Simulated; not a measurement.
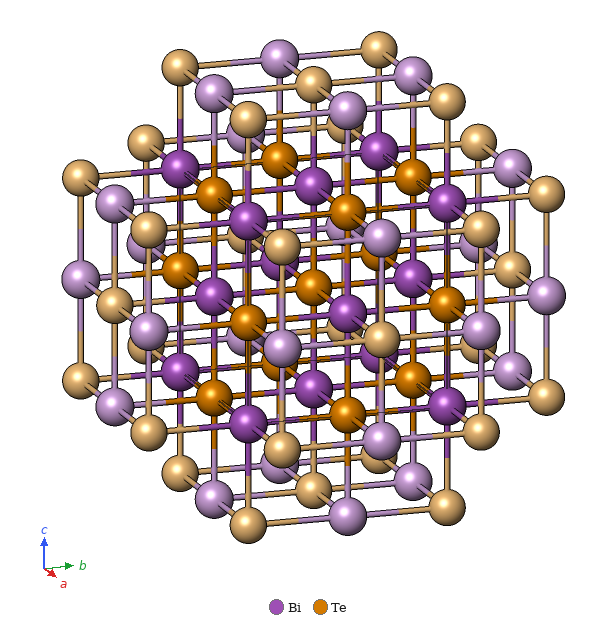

The image is a ball-and-stick drawing of a crystal, viewed slightly off an axis. The box is the conventional unit cell; atoms on or close to its faces, edges and corners are drawn wherever they repeat. Bonds that leave the box are completed with the atoms at their other ends, in fainter colours.

Bonding distances used: Bi–Te up to 3.72 Å (cut-off distances).

> What is the chemical formula?

BiTe. The cell holds 4 Bi, 4 Te, counting shared atoms by their share.

> What is the Hermann-Mauguin symbol of the space group?

Fm-3m (No. 225), with Bi on 4a and Te on 4b.

> To which atoms is each Te bonded?

Each Te has six Bi in an octahedral arrangement.

The structure comes from a structure as deposited in the Crystallography Open Database. The cell was then strained or its atoms displaced on purpose. A calculation with the program used it as input.

The run behind this (2 atoms in its input) took 4.9 s of wall time on one thread of Intel Xeon Platinum 8488C (Sapphire Rapids), with a peak memory of 0.48 GiB. The host was shared with other jobs. The program was a development build.
